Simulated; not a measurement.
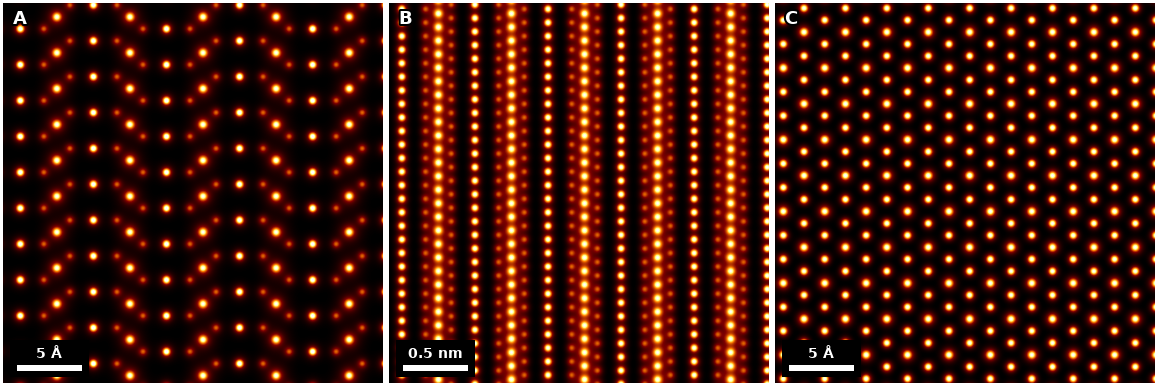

Three views of ScCuO2 (P6_3/mmc, No. 194) along different zone axes. Computed as the sum of neutral-atom potentials (tabulated electron scattering factors, B = 0.3 Å²) projected along the beam and smoothed by 0.25 Å; brighter is more positive. Structure used: the geometry relaxed with DFT, PAW plane waves, r2scan.

```cif
data_structure
_symmetry_space_group_name_H-M 'P6_3/mmc'
_symmetry_Int_Tables_number 194
_cell_length_a 3.2162
_cell_length_b 3.2162
_cell_length_c 11.3514
_cell_angle_alpha 90.000
_cell_angle_beta 90.000
_cell_angle_gamma 120.000
_cell_volume 101.69
loop_
_atom_site_label
_atom_site_type_symbol
_atom_site_symmetry_multiplicity
_atom_site_Wyckoff_symbol
_atom_site_fract_x
_atom_site_fract_y
_atom_site_fract_z
_atom_site_occupancy
Cu1 Cu 2 c 0.33333 0.66667 0.25000 1
Sc1 Sc 2 a 0.00000 0.00000 0.00000 1
O1 O 4 f 0.33333 0.66667 0.08955 1
```

Question: Match the panels to the zone axes [001], [100] and [310].

Answer: A is [100]: projected cell 2.79 × 11.35 Å, 90°, plane group p2mg. B is [310]: projected cell 1.05 × 11.35 Å, 90°, plane group p2mg. C is [001]: projected cell 3.22 × 3.22 Å, 120°.

The run behind this (8 atoms in its input) took 5.5 min of wall time on 2 threads (processor not recorded). The command was `dft run input.yaml --threads 2 --pin off --max-ram 4096MiB --backend cpu --events-out ev --progress --plain --runs-dir out`. The program was a development build.
